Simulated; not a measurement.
Here is a crystal structure:

```
Si
1.0
     3.84172    0.00000    0.00000
    -1.92086    3.32702    0.00000
     0.00000    0.00000   26.05768
Si
7
Direct
  0.33333 0.66667 0.33426
  0.00000 0.00000 0.36436
  0.00000 0.00000 0.45464
  0.66769 0.33384 0.48388
  0.52618 0.26309 0.57169
  0.27666 0.63833 0.61747
  0.65731 0.32865 0.66574
```

> Summarise the structure in words.

The element is silicon. The cell holds seven atoms. Counting atoms within bonding range gives coordination numbers of Si 2 to 4 (mean 3.4).

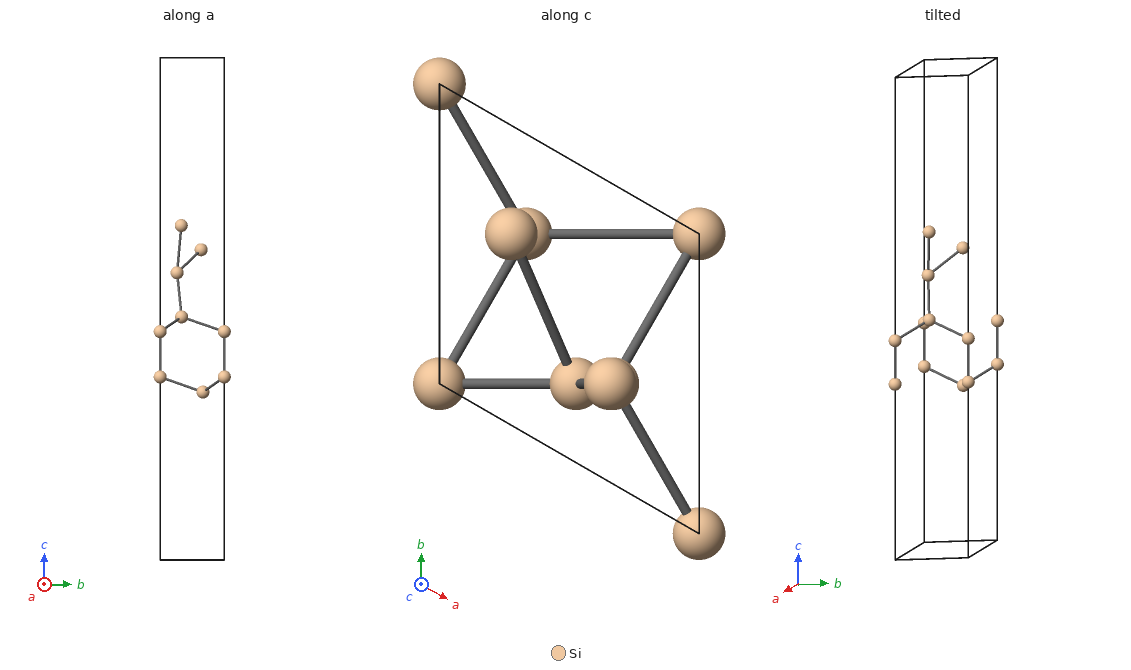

A ball-and-stick rendering, viewed along the a axis, along the c axis and slightly off an axis. The lines enclose the simulation cell; boundary atoms appear with their images.

The cell started as a measured structure from the Crystallography Open Database, from which, or from its relaxed cell, a slab was cut and an adsorbate added. The atoms were relaxed in a fixed cell with the program, DFT PBEsol, scalar-relativistic, plane waves, PAW, but for three held in place.

Some atoms were held in place while the others relaxed, and force components of up to 0.6 eV/Å remain on the held ones.

Run time: a run of the PBEsol relaxation behind this (7 atoms in its input) took 19 min of wall time on one thread of Intel Xeon at 2.7 GHz, with a peak memory of 0.74 GiB. The command was `dft run input.yaml --threads 1 --pin off --max-ram 2560MiB --backend cpu --events-out ev --progress --plain --runs-dir out`. The host was shared, so the time is rough. The program was a development build.
